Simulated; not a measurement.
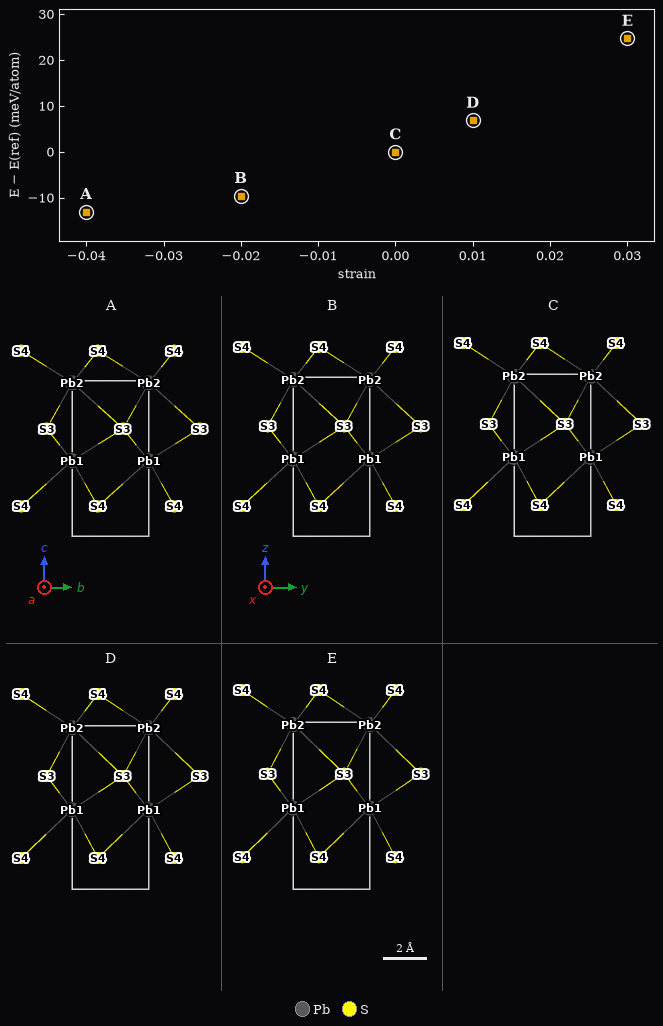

Energy scan for solid PbS (Cmc2_1), in which the cell is strained along z alone, with the atoms kept at their fractional coordinates. x, y and z are the Cartesian axes of the input. The lettered frames are marked on the plot. The picture is a ball-and-stick view of the cell of the calculation, reduced to other axes, seen along the a axis. Lengths and directions refer to the drawn axes.

Method: DFT LDA, scalar-relativistic, plane waves, PAW. (plane-wave cutoff 420 eV; k-point mesh 10 × 10 × 6; occupations gaussian; smearing width 0.03 eV; no spin polarisation). Energies (free energies at the smearing named) are counted from the cell as listed in its source, which wasn't relaxed.

Q: Describe the profile.

A: Of the computed points the lowest is at the strain −0.04, −13.0 meV/atom. The energy is still falling at the end of the range, so the minimum along this coordinate lies there or beyond. The unrelaxed reference is under a pressure of −3.4 GPa, which tilts the curve. The distortion keeps the space group Cmc2_1. At the strain −0.04 the cell of the drawing goes c 7.560 → 7.258 Å.

Cost: 5 of the runs behind this (LDA single point; inputs of 4 atoms) took 30 to 32 s of wall time each (median 31 s), on one thread (processor not recorded). The program was a development build.
